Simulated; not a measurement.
Input structure:

```yaml
crystal:
  lattice:
    - [8.01039, 0.00000, 0.00000]
    - [-4.00519, 6.93720, 0.00000]
    - [0.00000, 0.00000, 24.58958]
  atoms:
    - { symbol: As, position: [0.50000, 0.00000, 0.31115] }
    - { symbol: As, position: [0.50000, 0.50000, 0.31115] }
    - { symbol: As, position: [0.00000, 0.00000, 0.31115] }
    - { symbol: As, position: [0.00000, 0.50000, 0.31115] }
    - { symbol: Al, position: [0.16667, 0.83333, 0.34440] }
    - { symbol: Al, position: [0.16667, 0.33333, 0.34440] }
    - { symbol: Al, position: [0.66667, 0.83333, 0.34440] }
    - { symbol: Al, position: [0.66667, 0.33333, 0.34440] }
    - { symbol: As, position: [0.66670, 0.83335, 0.45572] }
    - { symbol: As, position: [0.66667, 0.33333, 0.45589] }
    - { symbol: As, position: [0.16665, 0.83336, 0.45572] }
    - { symbol: As, position: [0.16664, 0.33330, 0.45572] }
    - { symbol: Al, position: [0.33333, 0.66667, 0.42277] }
    - { symbol: Al, position: [0.33350, 0.16676, 0.42282] }
    - { symbol: Al, position: [0.83325, 0.66650, 0.42282] }
    - { symbol: Al, position: [0.83324, 0.16675, 0.42282] }
    - { symbol: C, position: [0.00000, 0.00000, 0.67546] }
    - { symbol: I, position: [0.00000, 0.00000, 0.58773] }
    - { symbol: H, position: [0.99940, 0.12962, 0.68885] }
    - { symbol: H, position: [0.87038, 0.86978, 0.68885] }
    - { symbol: H, position: [0.13022, 0.00060, 0.68885] }
```

> Give a crystallographic description of this input.

Its composition is Al8As8H3C I. The cell comprises 1 formula unit: 8 Al, 8 As, 3 H, 1 C, 1 I. C is linked to three H and one I in a distorted tetrahedral arrangement (1.09 Å to H, 2.16 Å to I). Each I atom has one C at 2.16 Å around it. H bonds to one C at 1.09 Å.

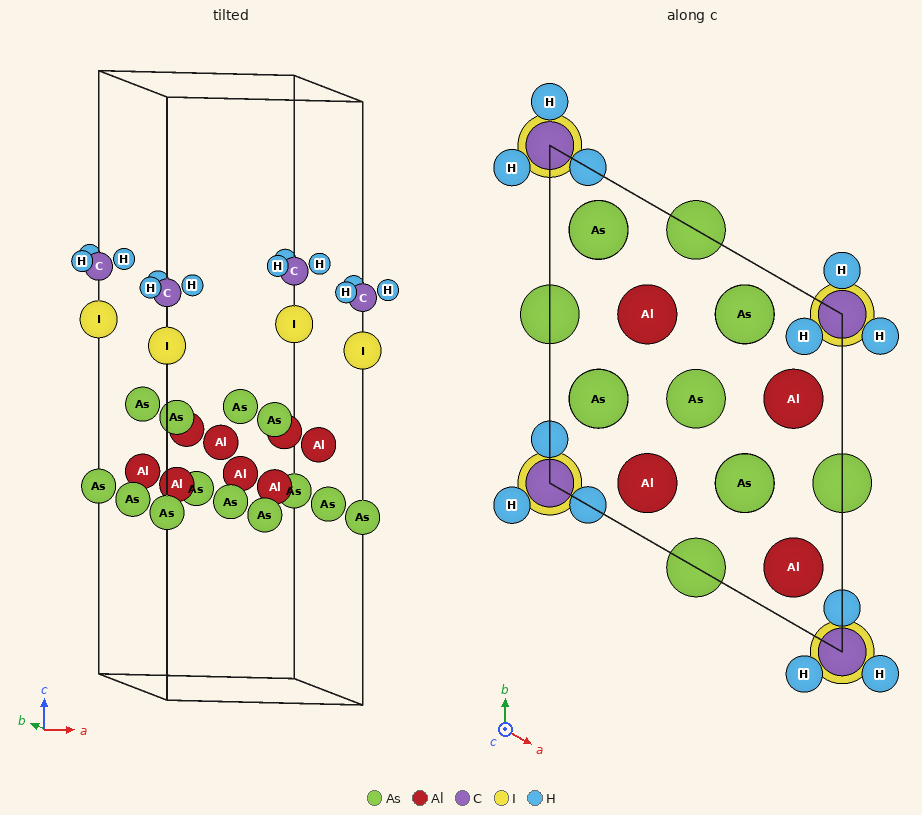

The crystal in a spheres-only representation, seen slightly off an axis and along the c axis. The lines enclose the simulation cell; boundary atoms appear with their images. Finite groups of bonded atoms are drawn whole. Colours: aluminium red, arsenic green, hydrogen blue, carbon purple, iodine yellow.

It derives from a structure as deposited in the Crystallography Open Database, from which, or from its relaxed cell, a slab was cut and an adsorbate added. The atoms were relaxed in a fixed cell with DFT PBE+D3(BJ), scalar-relativistic, plane waves, PAW, but for eight held in place.

The PBE+D3(BJ) relaxation behind this (21 atoms in its input) took 3 min on 4 threads of Arm Neoverse V1, with a peak memory of 1.9 GiB. Command: `dft run input.yaml --threads 4 --pin off --max-ram 10240MiB --backend cpu --events-out ev --progress --plain --runs-dir out`. The host was shared, so the time is rough. The program was a development build.
